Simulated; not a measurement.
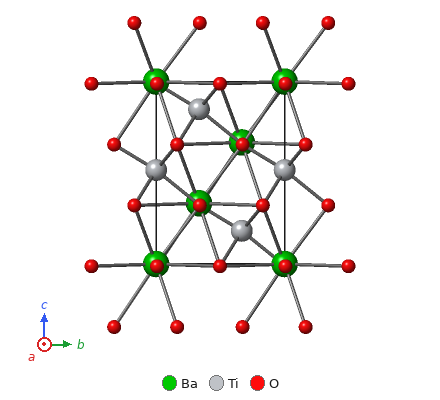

BaTiO3 (R3m, No. 160): the input geometry of an electronic-structure calculation (not necessarily at equilibrium).

```xyz
15
Lattice="5.6540 0.0000 0.0000 -2.8270 4.8965 0.0000 0.0000 0.0000 6.9532" Properties=species:S:1:pos:R:3 pbc="T T T"
Ba    0.0000    0.0000    0.0000
Ti    0.0000    3.2644    1.2653
O     0.0000    1.6632    2.2345
O    -1.3867    4.0649    2.2345
O     1.3867    4.0649    2.2345
Ba    2.8270    1.6322    2.3177
Ti    0.0000    0.0000    3.5830
O     2.8270    3.2954    4.5523
O     4.2674    0.8006    4.5523
O     1.3867    0.8006    4.5523
Ba    0.0000    3.2644    4.6355
Ti    2.8270    1.6322    5.9007
O     2.8270    0.0310    6.8700
O     1.4404    2.4328    6.8700
O     4.2137    2.4328    6.8700
```

**What will a dark-field STEM-like image along [100] show? The image is simulated as a sum over atoms of Z^1.8, blurred by a 0.90 Å probe (no channelling). The display is stretched by a gamma of 0.65; percentages refer to the linear signal. Shot noise was added.**

The projected structure repeats with a cell of 2.83 × 4.00 Å, 90°. The brightest columns hold 1 Ba + 1 O per repeat; in falling brightness follow 1 Ti (about 20 %), 2 O (about 5 %). Brightness is counted from the darkest point of the image. The closest visible columns (Ti and O) are 1.26 Å apart in projection. Along the beam the structure repeats every 5.65 Å (by the cell; the image doesn't show it).

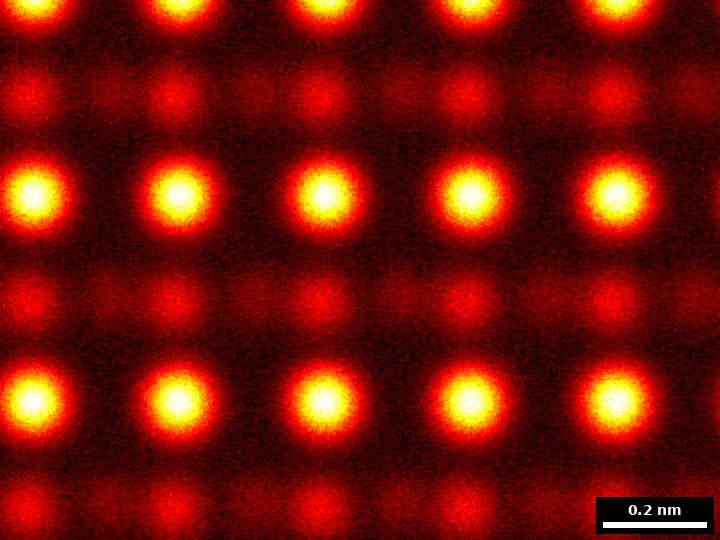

The simulated image.

The calculation behind this (5 atoms in its input) took 9.3 s of wall time on 2 threads (processor not recorded). The program was a development build.
